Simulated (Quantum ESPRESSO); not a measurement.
# Energy of Al₃Cu₂ along an even scaling of the cell

System: Al₃Cu₂ (P-3m1, 5 atoms in the cell).
Method: Kohn-Sham DFT of a periodic cell, PBE, SSSP 1.3 efficiency PBE, no spin polarisation (Quantum ESPRESSO 7.5).

The 7 runs differ only in the geometry, by an even scaling of the cell at fixed fractional positions. The structure derives from a Materials Project entry.

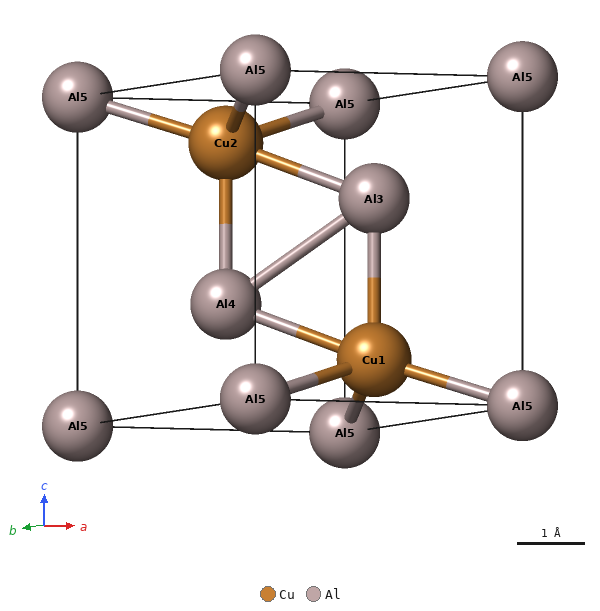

Figure 1. The structure of run 4 (ball-and-stick view of the cell of the calculation, seen at an oblique angle; atoms are numbered from 1 in the order of the input).

### Input of run 4
```
&CONTROL
  calculation = 'scf'
  prefix = 'pwscf'
  outdir = './tmp'
  pseudo_dir = './pseudo'
  tprnfor = .true.
  tstress = .true.
  disk_io = 'nowf'
/
&SYSTEM
  ibrav = 0
  nat = 5
  ntyp = 2
  ecutwfc = 55
  ecutrho = 440
  nbnd = 23
  occupations = 'smearing'
  smearing = 'fd'
  degauss = 0.00367493
/
&ELECTRONS
  conv_thr = 1d-09
  electron_maxstep = 120
  mixing_beta = 0.5
/
ATOMIC_SPECIES
Cu    63.5460 Cu.paw.z_11.ld1.psl.v1.0.0-low.upf
Al    26.9815 Al.pbe-n-kjpaw_psl.1.0.0.UPF
CELL_PARAMETERS angstrom
   4.0919516368    0.0000000000    0.0000000000
  -2.0459758184    3.5437340685    0.0000000000
   0.0000000000    0.0000000000    4.9927787000
ATOMIC_POSITIONS crystal
Cu     0.6666666667    0.3333333333    0.1604878700
Cu     0.3333333333    0.6666666667    0.8395121300
Al     0.6666666667    0.3333333333    0.6500746500
Al     0.3333333333    0.6666666667    0.3499253500
Al     0.0000000000    0.0000000000    0.0000000000
K_POINTS automatic
8 8 6 0 0 0
```

Command:
```bash
OMP_NUM_THREADS=1 pw.x -in pw.in > pw.out
```

Lattice vectors (Å) and fractional positions of run 4:
```
   4.091952    0.000000    0.000000
  -2.045976    3.543734    0.000000
   0.000000    0.000000    4.992779
Cu  0.666667  0.333333  0.160488
Cu  0.333333  0.666667  0.839512
Al  0.666667  0.333333  0.650075
Al  0.333333  0.666667  0.349925
Al  0.000000  0.000000  0.000000
```

Run 5 differs from it as follows:
```diff
-   4.0919516368    0.0000000000    0.0000000000
-  -2.0459758184    3.5437340685    0.0000000000
-   0.0000000000    0.0000000000    4.9927787000
+   4.1190514440    0.0000000000    0.0000000000
+  -2.0595257220    3.5672031900    0.0000000000
+   0.0000000000    0.0000000000    5.0258444232
```

### Results, with one run withheld

```tsv
run	volume per atom (Å³)	free energy per atom, from the lowest run given (meV)	pressure (GPa)
1	13.611	48.96	12.28
2	13.901	29.37	9.10
3	14.190	15.22	6.26
4	14.480	5.94	3.72
5	14.769	?	?
6	15.059	0.00	−0.58
7	15.349	2.45	−2.39
```

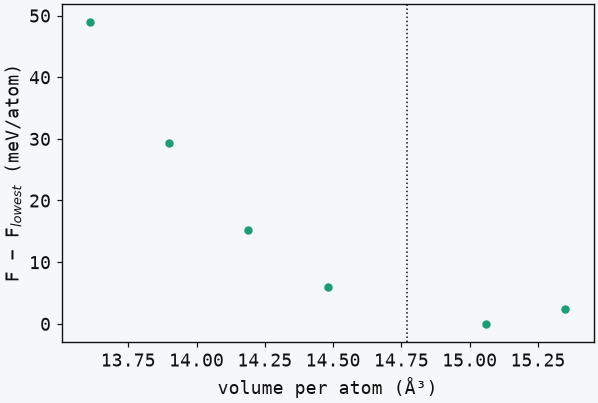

Figure 2. Free energy per atom of the runs given; the dotted line marks run 5.

Estimate the energy of run 5 from the others.

A cubic polynomial in V^(−2/3) (the Birch–Murnaghan form), fitted to the 6 runs given, misses them by at most 0.02 meV per atom. With x = V^(−2/3) − 0.16887 Å⁻², it reads F = 7.7603 + 3571.8 x + 4.0988e+05 x² + 8.7965e+05 x³ (meV per atom). At run 5 it gives 1.02 meV per atom, and the run itself gives 1.01. The slope of the fit gives a pressure −dF/dV of 1.61 GPa there, and the run prints 1.45 GPa. The two needn't agree exactly: the fit is approximate, and the printed stress is taken on a finite basis. The fit has its minimum at 14.995 Å³ per atom, where V d²F/dV² gives 102 GPa. Cell shape and fractional positions are held, so this is the stiffness under even scaling; the relaxed bulk modulus wasn't computed.

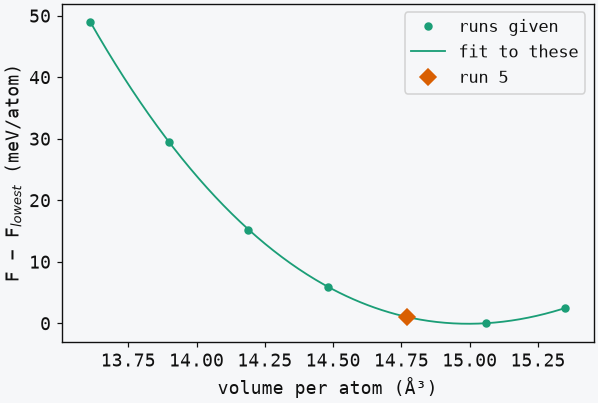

Figure 3. The fit and the withheld run.

### Some lines of the output (run 5)
```
[...]
     total energy              =    -544.65461851 Ry
     total energy              =    -544.75755684 Ry
     total energy              =    -544.76074020 Ry
     total energy              =    -544.76127535 Ry
     total energy              =    -544.76145187 Ry
     total energy              =    -544.76154076 Ry
     total energy              =    -544.76154524 Ry
     total energy              =    -544.76154569 Ry
     total energy              =    -544.76154570 Ry
     the Fermi energy is     9.7193 ev
!    total energy              =    -544.76154570 Ry
     The total energy is F=E-TS. E is the sum of the following terms:
     Computing stress (Cartesian axis) and pressure
          total   stress  (Ry/bohr**3)                   (kbar)     P=       14.50
```

Cost: 7 timed runs behind this (PBE single point; inputs of 5 atoms) took 91 s to 1.7 min of wall time each (median 98 s), on one thread of Arm Neoverse V2. The hosts were shared with other jobs, which can slow a run.
